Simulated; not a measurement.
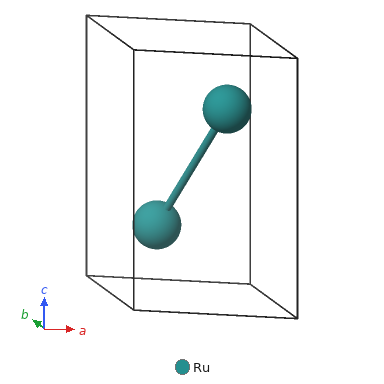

System: Ru, space group P6_3/mmc (No. 194). The picture shows the cell.

Structure:
```
CELL_PARAMETERS angstrom
2.70580 0.00000 0.00000
-1.35290 2.34329 0.00000
0.00000 0.00000 4.28190
ATOMIC_POSITIONS crystal
Ru 0.33333 0.66667 0.25000
Ru 0.66667 0.33333 0.75000
```

Computed with an electronic-structure code: homogeneous strain of a crystal along one Voigt pattern with engineering shear, fractional coordinates fixed, by plane-wave density functional theory with PAW datasets, free energies less that of the undisturbed cell, pressure positive in compression; scalar-relativistic. Level: PBE, no spin polarisation.

wave cutoff 420 eV; k mesh 24×24×12; occupations Gaussian; smearing width 0.15 eV; k shift (0, 0, 0) (mesh steps); start as given; strain pattern (1, -1, 0, 0, 0, 0) (xx yy zz yz xz xy with engineering shear).

Predict the energy change, tensile stress summed over the strain pattern and pressure against strain. The strain takes the values −0.1500, −0.1125, −0.0750, −0.0375, 0.0000, 0.0375, 0.0750, 0.1125, 0.1312, 0.1500.

The energy rises on both sides of the starting structure, which is therefore the lowest of these points. The energy change is 921 meV/atom at strain −0.1500 and 584 meV/atom at 0.1500; the lowest computed point is at strain 0.0000 (0 meV/atom), and no other minimum shows. The tensile stress summed over the strain pattern goes from −136 GPa at strain −0.1500 to 47 GPa at 0.1500, not monotonically, with a high of 61 GPa at 0.1125, and changes sign near 0.000. The pressure goes from 39.4 GPa at strain −0.1500 to 28.2 GPa at 0.1500, not monotonically, with a low of 4.5 GPa at 0.0000.

| strain | energy change (meV/atom) | tensile stress summed over the strain pattern (GPa) | pressure (GPa) |
| --- | --- | --- | --- |
| −0.1500 | 921 | −136 | 39.4 |
| −0.1125 | 507 | −104 | 23.3 |
| −0.0750 | 218 | −69 | 12.5 |
| −0.0375 | 53 | −33 | 6.5 |
| 0.0000 | 0 | 0 | 4.5 |
| 0.0375 | 48 | 29 | 6.3 |
| 0.0750 | 183 | 52 | 11.3 |
| 0.1125 | 379 | 61 | 18.9 |
| 0.1312 | 485 | 57 | 23.4 |
| 0.1500 | 584 | 47 | 28.2 |

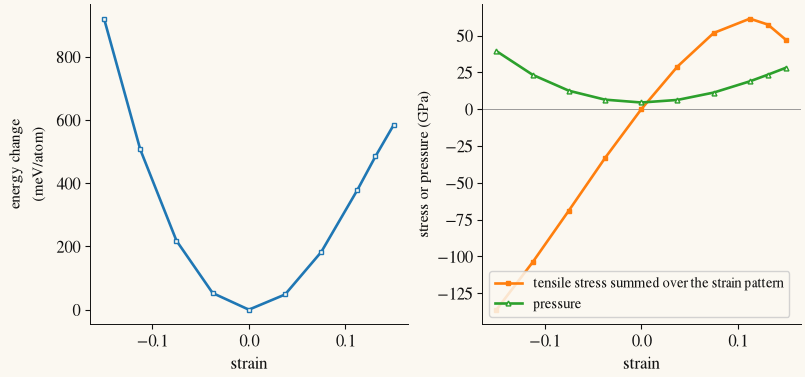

Note: reference crystal is not relaxed.

Run times: 10 of the runs behind this (PBE single point; inputs of 2 atoms) needed 8.3 to 36 s of wall time each (median 23 s), on one thread of Intel Xeon Platinum 8488C (Sapphire Rapids). Launch command: `dft run input.yaml --threads 1 --pin off --max-ram 2560MiB --backend cpu --events-out ev --progress --plain --runs-dir out`. The hosts were shared with other jobs. The program was a development build.
